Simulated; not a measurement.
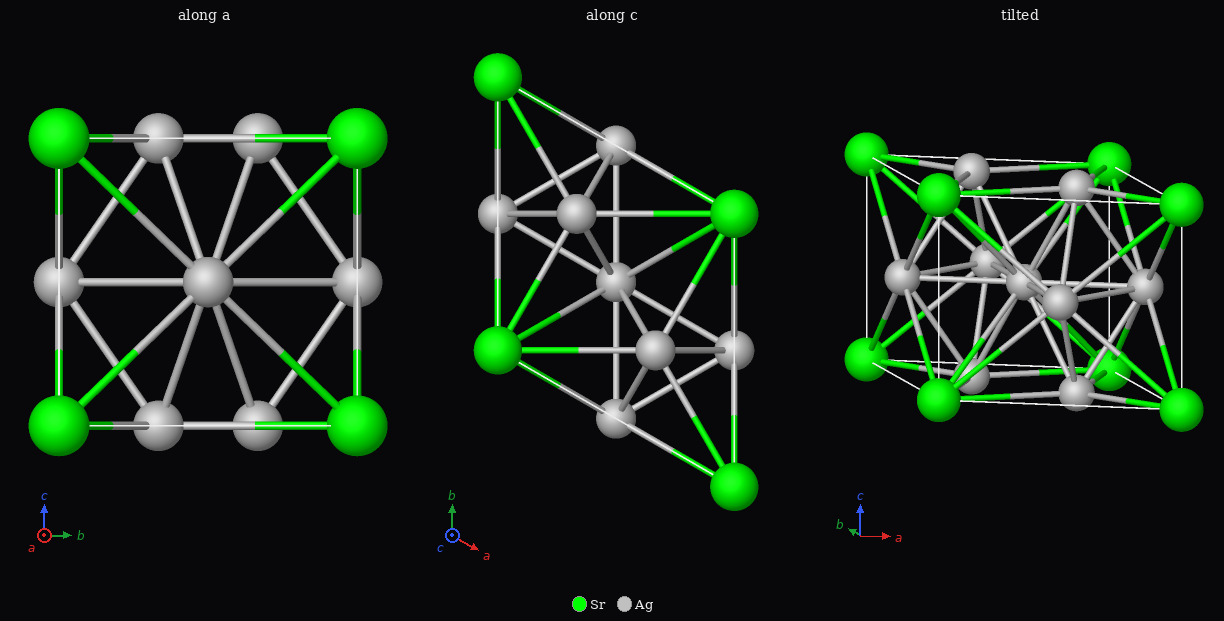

The figure gives a ball-and-stick picture of the atoms, viewed along the a axis, along the c axis and slightly off an axis. The parallelepiped is the conventional unit cell.

Connected in the drawing: Ag–Ag up to 2.99 Å, Ag–Sr up to 3.53 Å (cut-off distances).

Count the atoms and give the formula.

SrAg5. The cell holds 1 Sr, 5 Ag, counting shared atoms by their share.

Which Bravais lattice does it have?

Primitive hexagonal.

Name the space group.

P6/mmm (No. 191), with Sr on 1a, Ag on 2c and Ag on 3g.

Name the structure type.

CaCu₅ type.

The structure was taken from a structure based on an entry of the Crystallography Open Database. It was relaxed at fixed volume with DFT PBEsol, scalar-relativistic, plane waves, PAW.

At this level of theory the run's own cell isn't at rest (compressed, at 14 GPa), so its distances can differ from those at equilibrium, the more so the softer the solid.

Run time: the PBEsol fixed-volume relaxation behind this (6 atoms in its input) took 48 s on one thread of Arm Neoverse V1, with a peak memory of 0.48 GiB. The host was shared, so the time is rough. The program was a development build.
